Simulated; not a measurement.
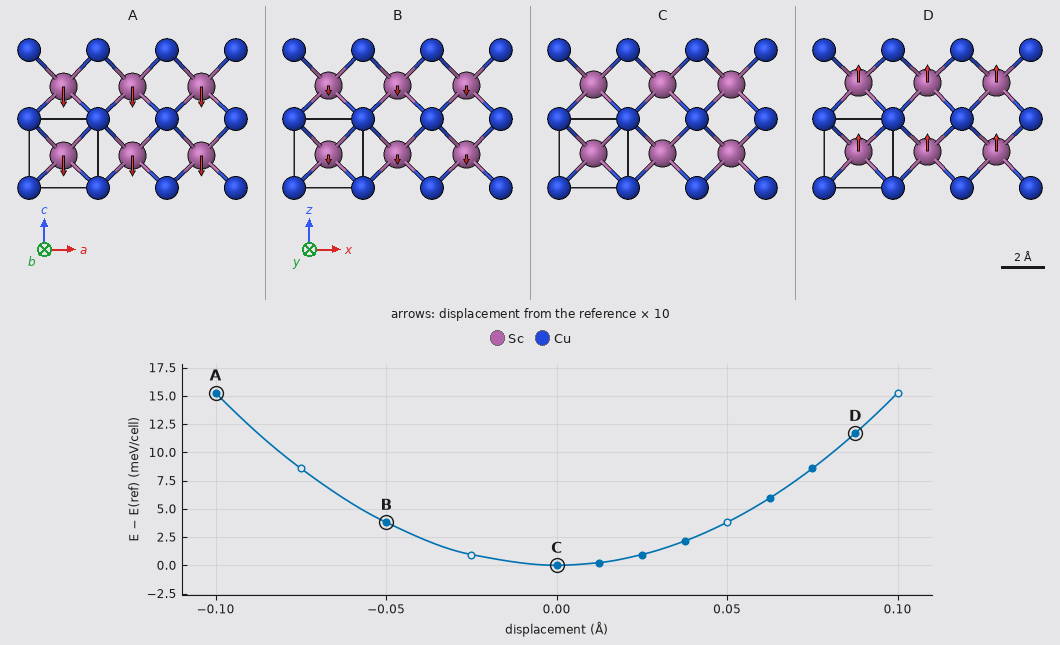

A scan of crystalline ScCu (Pm-3m): the whole Sc sublattice is shifted rigidly, along Cartesian [0 0 1], all else fixed. The lettered frames are marked on the plot. Hollow markers are points alike by symmetry, not computed again. The picture is a ball-and-stick view of the cell of the calculation, repeated 3 × 2 × 2 with one cell outlined, seen along the b axis. Red arrows: displacements from the reference.

The calculation used DFT PBEsol, scalar-relativistic, plane waves, PAW. Settings: plane-wave cutoff 420 eV; k-point mesh 14 × 14 × 14; occupations gaussian; smearing width 0.15 eV; no spin polarisation. Energies (free energies at the smearing named) are counted from the cell as listed in its source, which wasn't relaxed.

**What does the scan show?**

The lowest computed point lies at the displacement 0.00 Å (0.0 meV/cell). The end points stand at 15.3 meV/cell (−0.10 Å) and 15.3 meV/cell (0.10 Å). The curvature at zero is about 3 eV/Å² per cell. The well is symmetric. At the highest point the shortest interatomic distance is 2.76 Å, against 2.82 Å in the reference. The distortion takes the space group from Pm-3m to P4mm.

The computed points:

| displacement (Å) | E − E(ref) (meV/cell) |
| --- | --- |
| −0.1000 | 15.3 |
| −0.0750 | 8.6 |
| −0.0500 | 3.8 |
| −0.0250 | 1.0 |
| 0.0000 | 0.0 |
| 0.0125 | 0.2 |
| 0.0250 | 1.0 |
| 0.0375 | 2.1 |
| 0.0500 | 3.8 |
| 0.0625 | 6.0 |
| 0.0750 | 8.6 |
| 0.0875 | 11.7 |
| 0.1000 | 15.3 |

Points that are alike by symmetry were computed once.

Run times: 9 of the runs behind this (PBEsol single point; inputs of 2 atoms) took 2.1 to 17 s of wall time each (median 15 s), on one thread of Arm Neoverse V1 or Intel Xeon 6975P-C (Granite Rapids). Launch command: `dft run input.yaml --threads 1 --pin off --max-ram 2560MiB --backend cpu --events-out ev --progress --plain --runs-dir out`. The hosts were shared with other jobs. The program was a development build.
